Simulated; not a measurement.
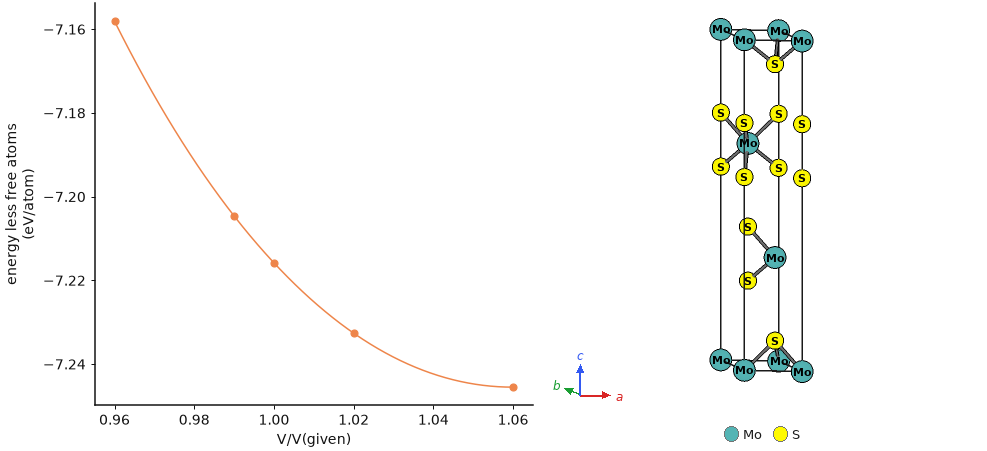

The figure shows the energy less free atoms against V/V(given) for MoS₂, space group R3m (No. 160). The conventional cell is drawn beside the plot.

Starting cell:
```
Mo S
1.0
     1.58150    0.91308    6.12333
    -1.58150    0.91308    6.12333
     0.00000   -1.82616    6.12333
Mo S
1 2
Direct
  0.00000 0.00000 0.00000
  0.74840 0.74840 0.74840
  0.58490 0.58490 0.58490
```

Method: periodic Kohn-Sham DFT of a crystal at fixed atoms, scaled to the stated factor times the given cell; pressure positive in compression, energy less spherical unpolarised free atoms. Level: PBE.

```csv
setting,value
method,all-electron LAPW
relativity,scalar
k mesh,13×13×13
occupations,Fermi–Dirac
smearing width,0.05 eV
basis error target,0.5 (meV/atom)
nucleus,Gaussian
```

V(given) is 17.68 Å³/atom.

From this curve and the settings, what does the calculation give for the pressure at the same points?

The pressure falls from 17.1 GPa at V/V(given) 0.96 to 0.1 GPa at 1.06.

```json
{"V/V(given)": "0.96", "pressure (GPa)": "17.1"}
{"V/V(given)": "0.99", "pressure (GPa)": "11.1"}
{"V/V(given)": "1.00", "pressure (GPa)": "9.3"}
{"V/V(given)": "1.02", "pressure (GPa)": "5.9"}
{"V/V(given)": "1.06", "pressure (GPa)": "0.1"}
```

Limits of the calculation: the volumes run don't bracket the minimum of the energy, so any equilibrium value is extrapolated; the atomic fractions, and in a volume scan the shape, are frozen while scaling, which makes layered, chain and framework solids too stiff.

Time and hardware: 5 timed runs behind this (inputs of 3 atoms) took 2.3 to 3.1 min of wall time each (median 2.7 min), on one thread of Intel Xeon 6975P-C (Granite Rapids) or Intel Xeon Platinum 8488C (Sapphire Rapids). Launch command: `dft run input.yaml --threads 1 --pin off --max-ram 4096MiB --backend cpu --events-out ev --progress --plain --runs-dir out`. The hosts were shared with other jobs. The program was a development build.
